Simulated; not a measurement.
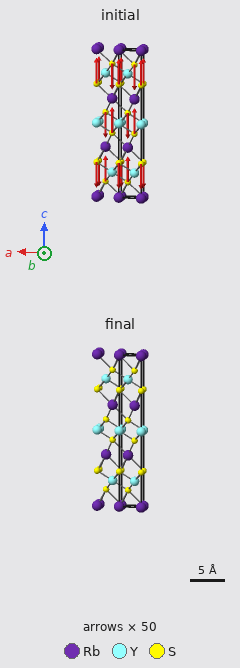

The structure of a crystal of RbYS2 (a generated structure, set up in R-3m) (coarse preliminary run) before (top) and after (bottom) a relaxation, at one scale. The red arrows give the displacements (the part carried along by the change of the cell is left out), 50 times their true length.

The picture is a ball-and-stick view of the conventional cell (3 times the calculation's cell), repeated 2 × 1 × 1 with one cell outlined, seen from a free direction. Lengths and directions refer to the drawn axes.

Case: K → Rb on all its sites, cell and atoms relaxed.

These are results of an electronic-structure code, DFT r2SCAN, scalar-relativistic, plane waves, PAW, not measurements.

Input
```yaml
crystal:
  lattice:
    - [2.059539519, 1.1890756957, 7.4592622513]
    - [-2.059539519, 1.1890756957, 7.4592622513]
    - [0.0, -2.3781513914, 7.4592622513]
  atoms:
    - { symbol: Rb, position: [0.0, 0.0, 0.0] }
    - { symbol: "Y", position: [0.5, 0.5, 0.5] }
    - { symbol: S, position: [0.2343078694, 0.2343078694, 0.2343078694] }
    - { symbol: S, position: [0.7656921306, 0.7656921306, 0.7656921306] }
basis:
  ecutwfc: 500
kpoints:
  mp_grid: { grid: [6, 6, 6] }
hamiltonian:
  xc: r2scan
scf:
  occupations: { method: gaussian, width: 0.1 }
output:
  forces: true
  stress: true
  eigenvalues: true
relax:
  adjacent_minimum: "off"
  f_tol: 0.05
  max_steps: 60
  cell: { stress_tol: 0.5 }
```

Describe what moved and what it gained.

Answer. The largest moves relative to the cell, 0.079 Å, are those of S3 and S4. S4 goes along +c. Y and Rb stay in place. The volume changes by −0.2 %, with a = b 4.119 → 4.063 Å (−1.4 %), c 22.378 → 22.960 Å (+2.6 %). Among the contacts that change: Rb1–S3 3.251 → 3.322 Å, Y2–S3 2.819 → 2.771 Å. Bond angles that change, for instance: Rb1–S4–Rb1 78.6° → 75.4°, S3–Rb1–S4 101.4° → 104.6°, S3–Rb1–S3 78.6° → 75.4°. The space group stays R-3m (No. 166). The energy falls by 16.7 meV per atom in 2 accepted moves (4 points after the start). Largest force component: 0.63 eV/Å at the start, 0.0033 eV/Å at the end. Pressure: −1.03 GPa at the start and 0.10 GPa at the end. The line search rejected the trial step at point 1 of the run, counted from 0. At 1 point the geometry stayed and the basis and grid were re-selected for the new cell (energy shift of less than 0.05 meV per atom at most each time).

Run time: the r2SCAN cell relaxation behind this (4 atoms in its input) took 50 s (wall time) on one thread (processor not recorded). The program was a development build.
